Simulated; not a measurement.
# Rh: geometry relaxation (part 2 of 2)

Rh (Immm, 2 atoms in the cell); DFT PBE, scalar-relativistic, plane waves, PAW, no spin polarisation; cutoff 420 eV, 9×6×26 k-mesh, Gaussian smearing of 0.1 eV. The structure derives from a Materials Project entry. It belongs to a series of runs on one base structure; here: film's bulk on the substrate's plane, third vector and atoms relaxed.

Geometry of the input (Å; fractional positions):
```
3.9364  0.0000  0.0000
0.0000  5.5669  0.0000
-1.9682  1.3917  1.3103
Rh 0.0000  0.5000  0.0000
Rh 0.0000  0.0000  0.0000
```

### Log, continued
```
SCF iter   1: F=—  HF=-12805.717830 eV  |F-HF|=—  |Δ(HF+E_count)|=         —  Δρ=3.05e-4  dr2=7.09e-7  ethr=2.27e-8  ⟨swp⟩=3.3  Hψ=100745  notcnv=0
SCF iter   2: F=—  HF=-12805.717896 eV  |F-HF|=—  |Δ(HF+E_count)|=   6.58e-5  Δρ=1.55e-4  dr2=1.73e-7  ethr=2.08e-9  ⟨swp⟩=1.0  Hψ=14784  notcnv=0
SCF iter   3: F=—  HF=-12805.717913 eV  |F-HF|=—  |Δ(HF+E_count)|=   1.64e-5  Δρ=5.60e-6  dr2=6.63e-10  ethr=5.08e-10  ⟨swp⟩=1.2  Hψ=17580  notcnv=0
iter 4 did not close the SCF: its close was put off for the readings that it lacked (scf_convergence_deferred on its scf_iter line)
SCF iter   4: F=-12805.717913 eV  HF=-12805.717913 eV  |F-HF|=7.28e-12  |Δ(HF+E_count)|=   1.79e-8  Δρ=5.45e-7  dr2=1.96e-11  ethr=1.95e-12  ⟨swp⟩=2.3  Hψ=25302  notcnv=0
iter 5 did not close the SCF: its close was put off for the readings that it lacked (scf_convergence_deferred on its scf_iter line)
SCF iter   5: F=-12805.717913 eV  HF=-12805.717913 eV  |F-HF|=5.46e-12  |Δ(HF+E_count)|=  5.46e-12  Δρ=1.56e-7  dr2=2.57e-12  ethr=1.00e-12  ⟨swp⟩=1.0  Hψ=14784  notcnv=0
iter 6 did not close the SCF: its close was put off for the readings that it lacked (scf_convergence_deferred on its scf_iter line)
SCF iter   6: F=-12805.717913 eV  HF=-12805.717913 eV  |F-HF|=3.64e-12  |Δ(HF+E_count)|=  1.82e-12  Δρ=4.08e-8  dr2=1.41e-13  ethr=1.00e-12  ⟨swp⟩=1.0  Hψ=14784  notcnv=0
iter 7 did not close the SCF: its close was put off for the readings that it lacked (scf_convergence_deferred on its scf_iter line)
SCF iter   7: F=-12805.717913 eV  HF=-12805.717913 eV  |F-HF|=3.64e-12  |Δ(HF+E_count)|=  3.64e-12  Δρ=7.63e-9  dr2=5.27e-15  ethr=1.00e-12  ⟨swp⟩=1.0  Hψ=14784  notcnv=0
SCF iter   8: F=-12805.717913 eV  HF=-12805.717913 eV  |F-HF|=3.64e-12  |Δ(HF+E_count)|=  3.64e-12  Δρ=1.25e-9  dr2=2.67e-16  ethr=1.00e-12  ⟨swp⟩=1.0  Hψ=32384  notcnv=0
SCF 5 converged in 8 iterations: F = -12805.717913 eV  dr2 = 2.67e-16
relax step   5: F+E_penalty+E_count = -12805.71791269 eV  Δ(F+E_penalty+E_count) = -3.478e-4 eV  max|allowed force component| = 1.578e-30 eV/Å  Δτ_max = 0.0000 Å  P = -8.913 GPa  Ω = 29.252 Å³  fix = [a, b, gamma]  reactions: a -12.419, b -14.312 GPa; gamma -0.044 GPa/rad  stress off target by 9.21e-3 GPa on what of the cell is left free  SCF on the basis re-selected at this cell (its energy is not comparable with the rows above)  (8 SCF iters)
```

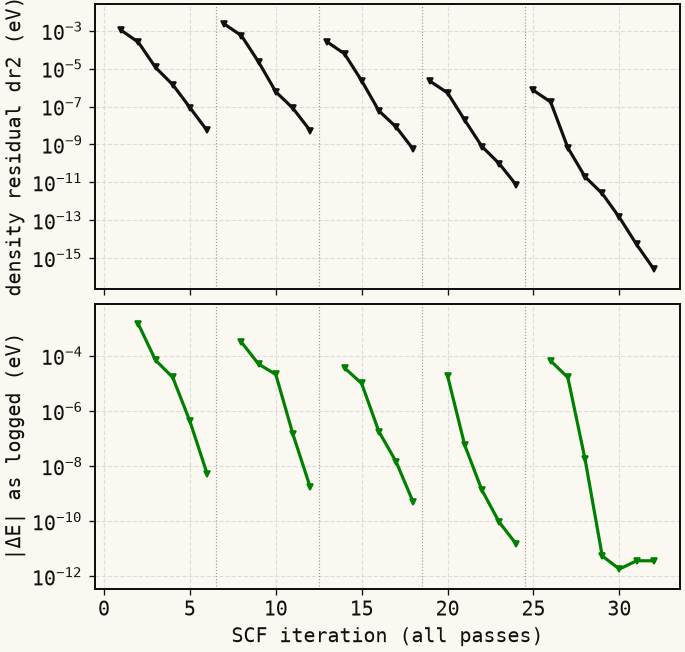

Figure 1. Convergence of the self-consistent field: density residual dr2 and size of the energy change against the SCF iteration. The dotted lines part the SCF passes of the relaxation: geometry steps, rejected trials and re-solves on a re-selected basis. The 5 passes take 6 to 8 iterations each, 32 in all.

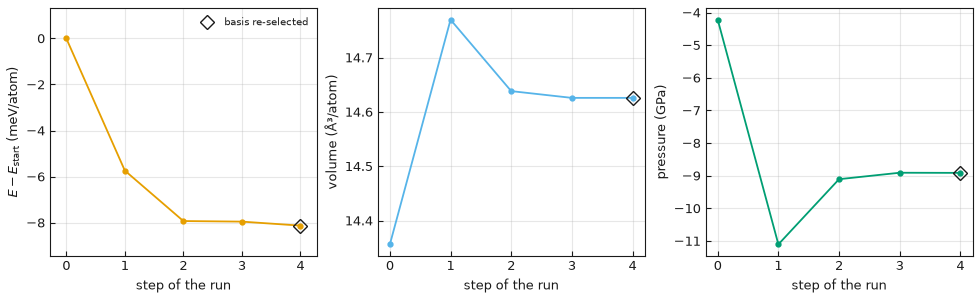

Figure 2. Progress of the relaxation, step by step (the first geometry is step 0 here and step 1 in the log).

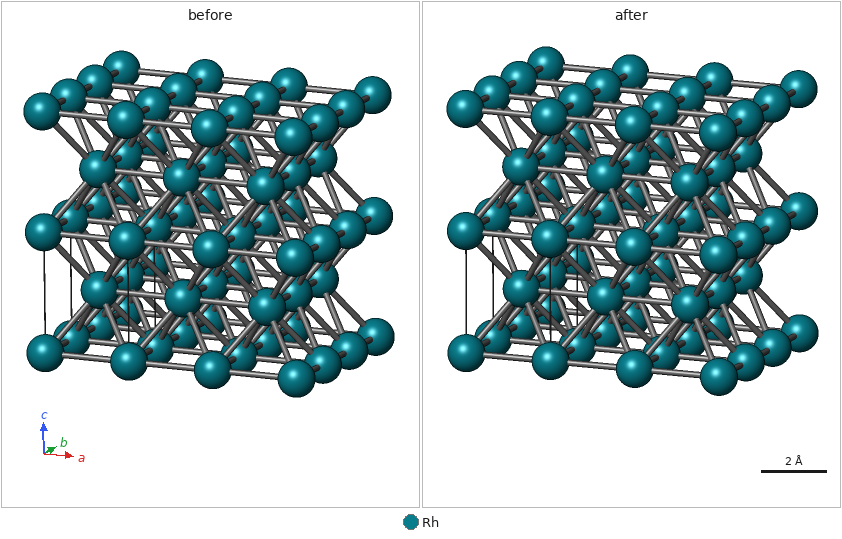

Figure 3. Before (left) and after (right) the relaxation, at one scale (ball-and-stick view of the reduced cell, repeated 3 × 3 × 2, seen slightly off an axis). Over 3 geometry steps the energy falls by 8.0 meV per atom. All forces vanish by symmetry, so only the cell relaxes. Pressure: −4.22 GPa at the start and −8.91 GPa at the end. No atom moves by more than 0.005 Å relative to the cell. The volume changes by +1.9 %, with a 2.744 → 2.755 Å (+0.4 %), b 2.744 → 2.754 Å (+0.4 %), c 3.823 → 3.858 Å (+0.9 %), α 92.4° → 91.7°, β 92.4° → 91.7°, γ 91.7° → 91.2°. Among the contacts that change: Rh1–Rh2 2.621 → 2.670 Å, Rh1–Rh1 2.744 → 2.755 Å. The space group, which depends on the tolerance, stays Immm (No. 71). A last SCF at the same geometry on a re-selected plane-wave basis shifts the energy by −0.2 meV per atom. (Atoms are counted from 1 in the order of the input.)

```
basis re-selected at this cell: Δ(F+E_penalty+E_count) = -3.478e-4 eV, ΔP = -0.004 GPa vs the last step (what re-selecting the basis moved, of the pressure what is left beyond the Pulay correction that the steps carried, after the strain that the cell walked since its last selection, with what the two solves' SCF thresholds leave and, on support functions, any second-order correction that the steps lacked; it is no measure of the basis error at this ecutwfc). This SCF's stress stands 9.21e-3 GPa from its target on what of the cell is left free (relax.cell.stress_tol is 1.00e-1 GPa) and its largest allowed force component is 1.58e-30 eV/Å (relax.f_tol is 1.00e-2 eV/Å): within both
SCF converged after 8 iterations
Free energy (F): -12805.717913 eV
Harris-Foulkes:  -12805.717913 eV  (|F-HF|=3.64e-12)
Internal energy: -12805.704597 eV  (E = F + TS)
E sigma→0 (E₀):  -12805.711255 eV
Entropy (-TS):   -0.013316 eV (-6.658 meV/atom)
Fermi energy:    20.662855 eV
--- Per-component energies (eV) ---
  E_band       = -221.436290
  E_kinetic    = 1143.124528
  E_local      = -3279.500598  (includes V_loc(G=0)·N_el)
  E_nonlocal   = 709.256259
  E_hartree    = 1151.513890
  E_xc         = -442.473732
  E_vxc        = -555.323589  (∫ρ·V_xc dr)
  E_paw        = -7173.687116  (= ΣΔE_a)
  E_vpaw       = -542.022425  (= ΣTr[D̂ρ^β])
  E_aug_tail   = 0.001755  (compensation charges beyond the density's cutoff)
  E_ewald      = -4913.939582
  E_smearing   = -0.013316  (= −TS)
  E_closure    = 0.000000  (closes the sum)
  Σ components = -12805.717913   (vs F -12805.717913, Δ=0.00e0)
--- Forces (eV/Å), atoms counted from 1 ---
  atom   1  Rh     0.00000000     0.00000000     0.00000000
  atom   2  Rh     0.00000000     0.00000000     0.00000000
  max |Σ_I F_I| component: 3.16e-30 eV/Å
--- Stress (GPa, compression-positive) ---
      -12.418961       0.043816       0.006176
        0.043816     -14.312395       0.005930
        0.006176       0.005930      -0.008162
  P = ⅓ Tr σ = -8.9132 GPa (-89.132 kbar)
--- Band table (eV; the first three rows and the last of 704) ---
  k-point 0: bands = ["-58.0325", "-57.9135", "-26.1445", "-25.8015", "-25.7871", "-25.5799", "-25.5741", "-25.5585", "13.1564", "14.9088", "15.2490", "17.6862", "17.7114", "18.1826", "19.6587", "19.8978", "21.0984", "21.4529", "21.6865", "24.0096", "32.3536"]
  k-point 1: bands = ["-58.0285", "-57.9159", "-26.1259", "-25.8001", "-25.7897", "-25.5858", "-25.5855", "-25.5751", "13.3164", "15.0041", "15.3311", "17.7664", "17.7932", "18.0857", "19.6556", "19.8100", "21.0330", "21.1888", "21.3765", "24.0476", "32.6862"]
  k-point 2: bands = ["-58.0174", "-57.9223", "-26.0773", "-25.7967", "-25.7932", "-25.6613", "-25.6027", "-25.5786", "13.7736", "15.2816", "15.5681", "17.8291", "17.9289", "18.0787", "19.5762", "19.6813", "20.0738", "20.8430", "21.1614", "24.0027", "33.2251"]
  k-point 703: bands = ["-57.9570", "-57.9375", "-26.1763", "-26.1047", "-25.6869", "-25.6615", "-25.6489", "-25.6373", "15.1277", "15.2056", "17.5862", "17.6039", "18.0308", "18.1575", "19.9350", "20.0319", "20.8487", "21.2610", "21.6569", "22.4283", "29.3857"]
--- Relaxed structure (4 steps of the walk, 4 accepted, 1 SCFs on fresh bases) ---
  F+E_penalty+E_count = -12805.71791269 eV   max|allowed force component| = 1.578e-30 eV/Å   (the final SCF, on the basis selected at the relaxed cell)
  cell:  # Å, volume = 29.2517 Å³
    - [3.936422486418193, -2.1302645801590247e-7, -0.0009819777375036738]
    - [-3.0126495215378455e-7, 5.566941716725058, -0.002415341783833743]
    - [-1.9685381731343736, 1.391167053828072, 1.3347363132246666]
  atoms:
    - { symbol: Rh, position: [0.0, 0.5, -1.0842021724855044e-19] }
    - { symbol: Rh, position: [0.0, 0.0, 0.0] }
```

### Trajectory as extended XYZ (Å, eV, eV/Å), 5 frames, from step=1 to step=5
```
2
Lattice="3.9364 0.0000 0.0000 0.0000 5.5669 0.0000 -1.9682 1.3917 1.3103" Properties=species:S:1:pos:R:3:forces:R:3 step=1 energy=-12805.70166 pressure_GPa=-4.22
Rh    0.0000    2.7835    0.0000    0.0000   0.0000   0.0000
Rh    0.0000    0.0000    0.0000    0.0000   0.0000   0.0000
2
Lattice="3.9364 0.0000 -0.0010 0.0000 5.5669 -0.0032 -1.9685 1.3910 1.3477" Properties=species:S:1:pos:R:3:forces:R:3 step=2 energy=-12805.71313 pressure_GPa=-11.10
Rh    0.0000    2.7835   -0.0016    0.0000   0.0000   0.0000
Rh    0.0000    0.0000    0.0000    0.0000   0.0000   0.0000
2
Lattice="3.9364 0.0000 -0.0008 0.0000 5.5669 -0.0024 -1.9685 1.3912 1.3358" Properties=species:S:1:pos:R:3:forces:R:3 step=3 energy=-12805.71752 pressure_GPa=-9.11
Rh    0.0000    2.7835   -0.0012    0.0000   0.0000   0.0000
Rh    0.0000    0.0000    0.0000    0.0000   0.0000   0.0000
2
Lattice="3.9364 0.0000 -0.0010 0.0000 5.5669 -0.0024 -1.9685 1.3912 1.3347" Properties=species:S:1:pos:R:3:forces:R:3 step=4 energy=-12805.71757 pressure_GPa=-8.91
Rh    0.0000    2.7835   -0.0012    0.0000   0.0000   0.0000
Rh    0.0000    0.0000    0.0000    0.0000   0.0000   0.0000
2
Lattice="3.9364 0.0000 -0.0010 0.0000 5.5669 -0.0024 -1.9685 1.3912 1.3347" Properties=species:S:1:pos:R:3:forces:R:3 step=5 energy=-12805.71791 pressure_GPa=-8.91
Rh    0.0000    2.7835   -0.0012    0.0000   0.0000   0.0000
Rh    0.0000    0.0000    0.0000    0.0000   0.0000   0.0000
```

### Results in brief

```tsv
quantity	value
outcome	converged
space group (tolerance 0.01 Å)	Immm (71)
electrons treated	34
free energy	−12805.7179 eV
Fermi energy	20.663 eV
gap on the k-point mesh	none (metallic)
pressure	−8.91 GPa
final volume	29.25 Å³
largest force (length of the vector) at the end	under 0.001 eV/Å
final cell	a = 3.936 Å, b = 5.567 Å, c = 2.755 Å, α = 59.69°, β = 135.61°, γ = 90.00°
hardware	8 threads of Arm Neoverse V2, 24 GiB of memory available, shared host
wall time	12 s (CPU time 88 s)
peak memory	0.67 GiB
```

### Remarks

Warnings of the run: the k-point mesh lowers the symmetry that the run can use.
